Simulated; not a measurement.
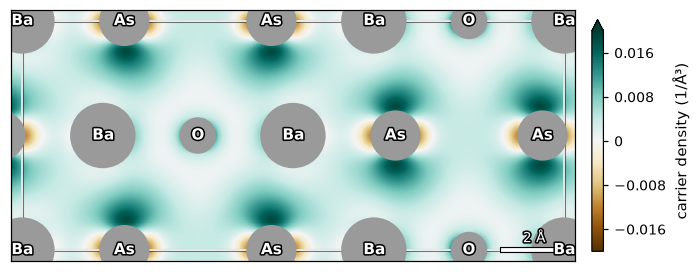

The picture shows: Ba$_{4}$As$_{2}$O. Where the hole sits when 0.1 electron is taken from the 7-atom cell of the calculation (uniform compensating background, atoms fixed); the change of density for each carrier, counted positive where the carrier is: a map on the (11̄0) plane of the conventional cell, with grey discs over the atomic cores. Cores are masked to 1.0 Å (Ba), 0.8 Å (As) and 0.6 Å (O).

Space group I4/mmm. The cell comes from a database of computed structures, not from a measurement.

All numbers below come from DFT PBE, scalar-relativistic, plane waves, PAW.

In a PAW calculation such maps are meaningful between the atoms, not at the nuclei.

> Describe the change of density.

Summed over atomic cells sized by the Bader volumes, the hole divides as As about 60 %, Ba about 35 % and O little; the most favoured element is As, which fills 40 % of the volume. Over the whole cell, outside the cores, it is densest 1.0 Å from an arsenic nucleus. The counter-flow of charge adds up to under 0.1 e for each carrier. These are shares of the net change, screening included; the states that take the carrier can be more concentrated.

Run times: 47 s (hole) and 50 s (base cell), on 2 threads of Arm Neoverse N1, with other jobs on the host.
